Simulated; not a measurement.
Start from this file.

```
Te Mo
1.0
     6.31924    0.00000    0.00547
     0.00000    3.37389    0.00000
    -0.05408    0.00000   36.17265
Te Mo
4 2
Direct
  0.07642 0.75000 0.44316
  0.92358 0.25000 0.55684
  0.56778 0.25000 0.45903
  0.43222 0.75000 0.54097
  0.81769 0.75000 0.50236
  0.18231 0.25000 0.49764
```

Q: What does this file describe?

A: The structure is one of Te2Mo. It has 6 atoms to the cell (4 Te, 2 Mo). About every Te there are three Mo in a trigonal pyramidal arrangement at 2.68 to 2.81 Å. Each Mo has six Te at 2.68 to 2.81 Å. Some metal-metal contacts may not be counted. The contacts within bonding distance build Te2Mo layers parallel to (001).

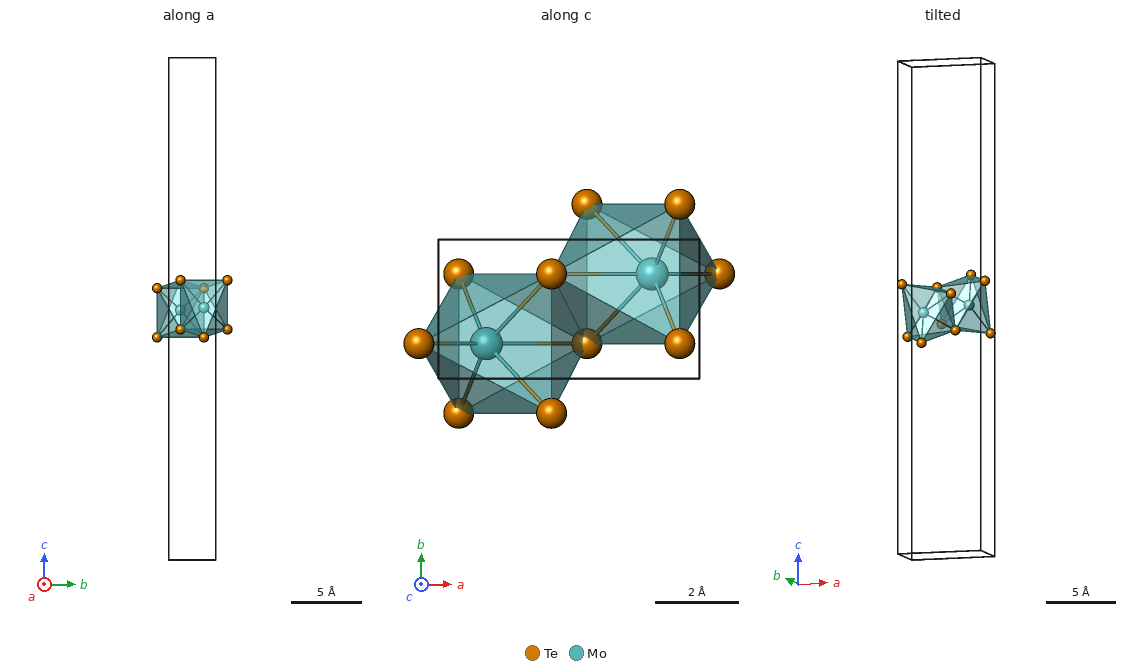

Polyhedral drawing of the structure, looking along the a axis, along the c axis and slightly off an axis. The simulation cell is drawn as a box. Some neighbours outside the box are added. Colours: tellurium orange, molybdenum teal.

The structure was taken from a structure listed in the Materials Project. What is shown is the relaxed result from DFT PBEsol, scalar-relativistic, plane waves, PAW.

The PBEsol cell relaxation behind this (6 atoms in its input) took 2.6 min on 2 threads of Intel Xeon 6975P-C (Granite Rapids), with a peak memory of 1.5 GiB. Launch command: `dft run input.yaml --threads 2 --pin off --max-ram 7168MiB --backend cpu --events-out ev --progress --plain --runs-dir out`. The host was shared, so the time is rough. The program was a development build.
